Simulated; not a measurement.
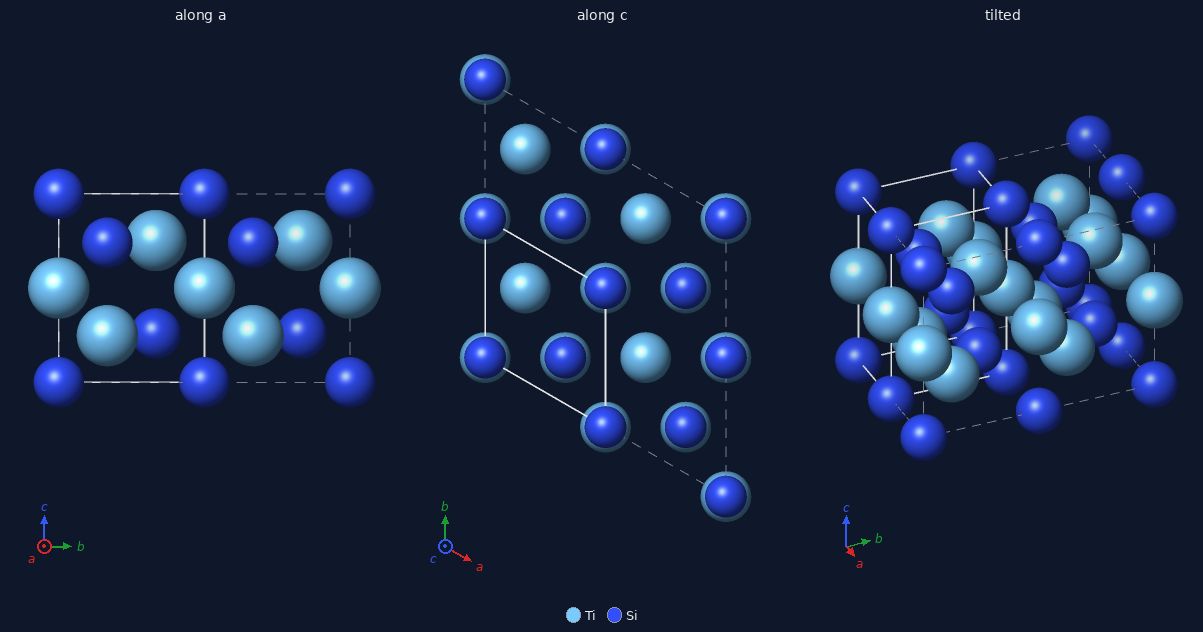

Figure: spheres-only view along the a axis, along the c axis and slightly off an axis. The solid frame is a single conventional unit cell within a 2×2×1 block. Cell: a = 4.547 Å, b = 4.547 Å, c = 5.089 Å, α = 90.00°, β = 90.00°, γ = 120.00°.

What structure is drawn here?

The formula is TiSi. The space group is P-3m1 (No. 164); the lattice is primitive hexagonal. In the cell are 3 Ti, 3 Si, which makes 3 formula units.

The model was built from a structure listed in the Materials Project, with elements exchanged, so it need not be a known form of the compound. What is shown is the relaxed result from DFT PBE, scalar-relativistic, plane waves, PAW.

Time and hardware: the PBE cell relaxation behind this took 86 s (wall time) on one thread of Intel Xeon 6975P-C (Granite Rapids). Shared host; development build.
